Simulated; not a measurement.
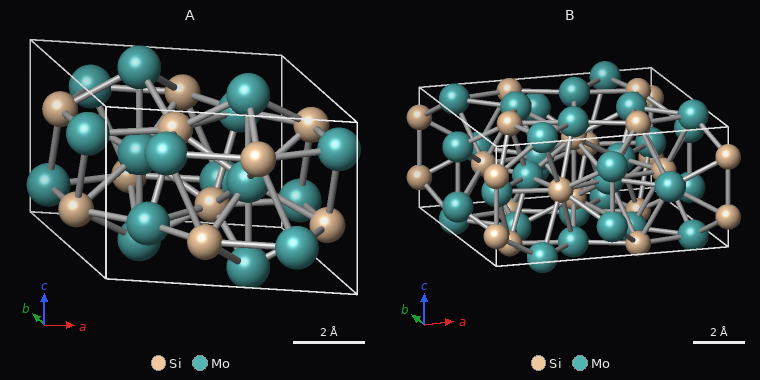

Two structures of Si3Mo5, each relaxed to rest (conventional cells in solid outline, small ones repeated, not to one scale). Method: DFT PBE, scalar-relativistic, plane waves, PAW, without spin polarisation.

### Which structures are these?

A: 16 atoms a cell on a primitive hexagonal lattice, P6_3/mcm. B: 32 atoms a cell on a body-centred tetragonal lattice, I4/mcm.

### Compare their energies: which is lower?

B is lower, by 91 meV/atom at this level of theory (energies at zero smearing). Volumes: A 14.6, B 14.4 Å³/atom.

Time and hardware: of two timed runs behind this (PBE cell relaxation), the shorter took 2.5 min of wall time and the longer 3.6 min, on one thread of Intel Xeon 6975P-C (Granite Rapids). Shared hosts; development build.
